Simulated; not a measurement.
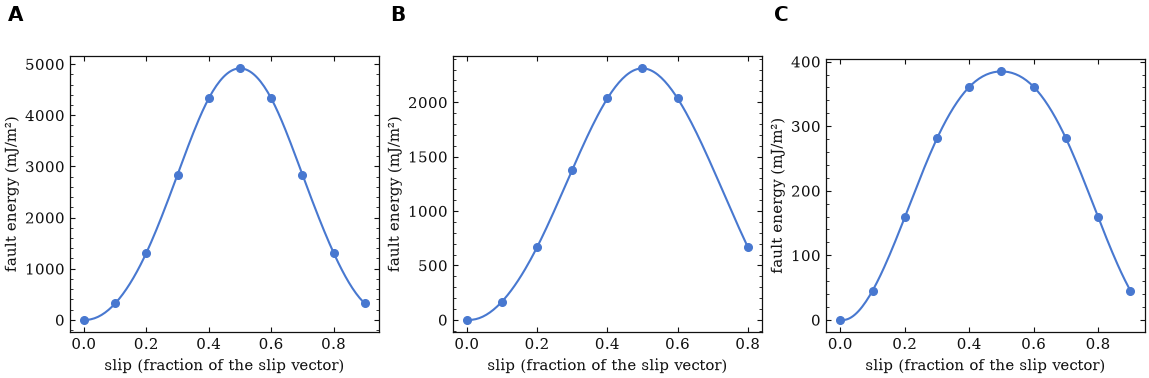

Each panel shows the fault energy against slip for one of these solids: NbP, I4_1md (No. 109), 15.6 Å³/atom; ScAl, Cmcm (No. 63), 19.7 Å³/atom; W, Im-3m (No. 229), 16.3 Å³/atom.

Method: rigid slide of a crystal across a plane by tilting cell vector c, one fault a cell, unrelaxed, by plane-wave density functional theory with PAW datasets, free energies less that of the undisturbed cell, pressure positive in compression; scalar-relativistic. Level: PBEsol, no spin polarisation.

Match the panels to the solids.

Answer. A is W (fault energy from 0.0 mJ/m² to 4916.1 mJ/m²); B is NbP (fault energy from 0.0 mJ/m² to 2311.4 mJ/m²); C is ScAl (fault energy from 0.0 mJ/m² to 384.8 mJ/m²).

For W, limits of the calculation: atoms far too close at some points of the scan; reference crystal is not relaxed.

Cost: 18 of the runs behind this (PBEsol single point; inputs of 4 to 8 atoms) took 11 to 46 s of wall time each (median 19 s), on 2 threads of various Arm Neoverse and Intel Xeon processors. The hosts were shared, and the program was a development build.
